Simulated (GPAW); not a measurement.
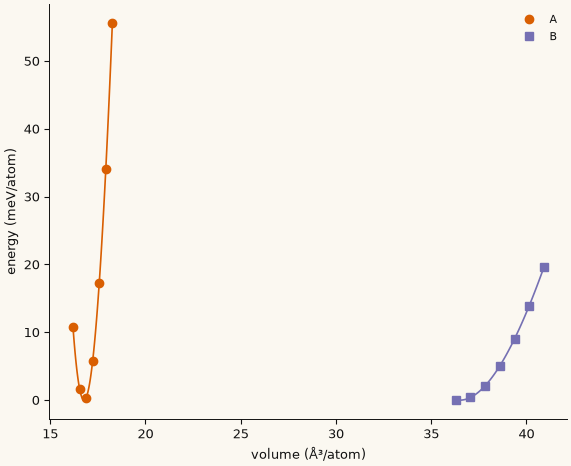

The figure compares two calculations of the energy against volume, each curve from its own zero. The first is for TiAu, space group Pm-3m (No. 221).

The cell holds 2 atoms.

Calculation (GPAW 26.7.0): PAW DFT in plane waves, on a grid or in atomic orbitals, no spin polarisation; energies at scaled volumes of the given cell, shape and fractions fixed, counted from the fit's minimum, third-order Birch-Murnaghan fit. Level: PBEsol.

- k mesh: 8×8×8
- occupations: Fermi–Dirac
- smearing width: 0.05 eV
- potentials: PAW data sets made by gpaw setup for the functional
- wave cutoff: 600 eV
- program settings: basis pw

In the second, Ti is replaced by Cs on all its sites, which gives CsAu in the same structure. The second calculation uses k mesh 6×6×6.

### Which of A and B is the second calculation, and what did the change do?

B. The equilibrium volume rises from 16.77 to 36.49 Å³/atom (+118 %) and the bulk modulus falls from 160 to 15 GPa (−91 %).

For both, limits of the calculation: spin-orbit coupling left out, heavy elements.

V0 and the bulk modulus come from third-order Birch–Murnaghan fits.

Time and hardware: of two timed runs behind this (PBEsol equation of state; inputs of 2 atoms), the shorter took 1.7 min of wall time and the longer 3.9 min, on one thread of Arm Neoverse V2 or Intel Xeon at 2.5 GHz (Skylake/Cascade Lake). The hosts were shared with other jobs, which can slow a run.
